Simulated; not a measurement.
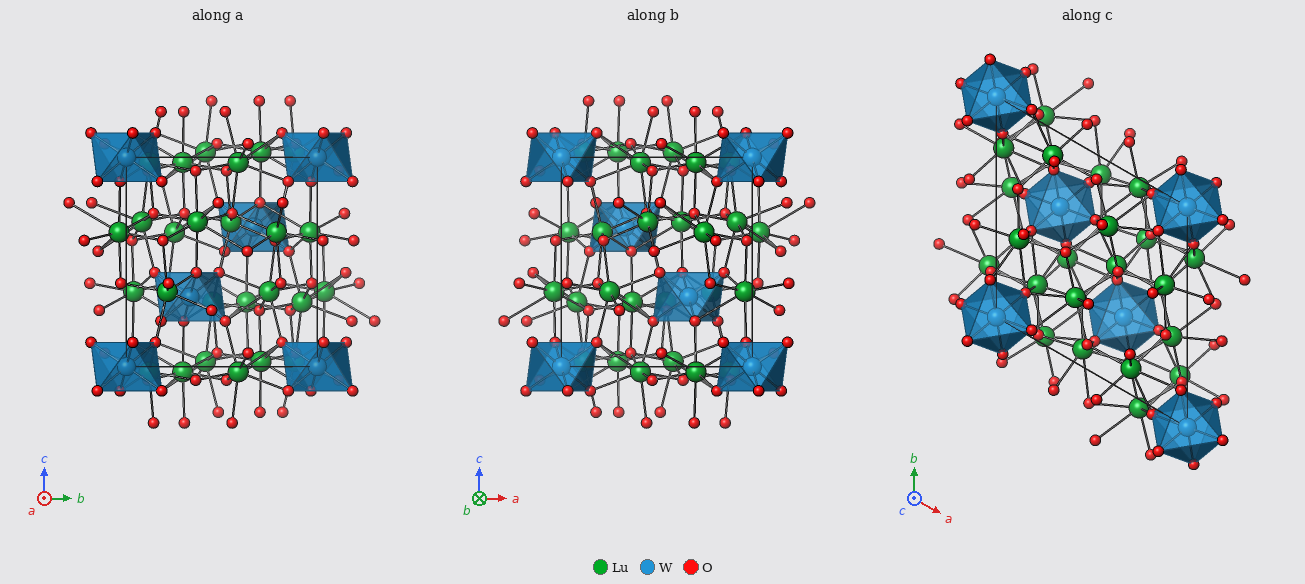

Drawn in the polyhedral manner and seen along the a axis, along the b axis and along the c axis. Lines trace the edges of the conventional unit cell. Some neighbours outside the box are added.

Edges and angles: a = 9.528 Å, b = 9.528 Å, c = 9.052 Å, α = 90.00°, β = 90.00°, γ = 120.00°.

Bonding distances used: Lu–O up to 2.77 Å, O–W up to 2.96 Å (cut-off distances).

The composition is Lu$_{6}$WO$_{12}$.

Question: What kind of lattice is this?

Answer: Rhombohedral (trigonal R) lattice; the crystal system is trigonal.

Question: What is the coordination of Lu?

Answer: Seven O at about 2.1 to 2.7 Å.

Question: How is W coordinated?

Answer: Six O in an octahedral arrangement at about 1.9 Å.

Question: Describe the bonded network.

Answer: The bonds build a three-dimensional framework.

Provenance: a structure listed in the Materials Project. Earlier steps of the study may have refined or changed the cell and positions. The program was used for an electronic-structure calculation on it.

At this level of theory the cell isn't at rest (compressed, at 9 GPa), so its distances can differ from those at equilibrium, the more so the softer the solid.

The run behind this (19 atoms in its input) took 65 s on one thread of Intel Xeon Platinum 8259CL (Skylake/Cascade Lake). Command: `dft run input.yaml --threads 1 --pin off --max-ram 2560MiB --backend cpu --events-out ev --progress --plain --runs-dir out`. The host was shared, and the program was a development build.
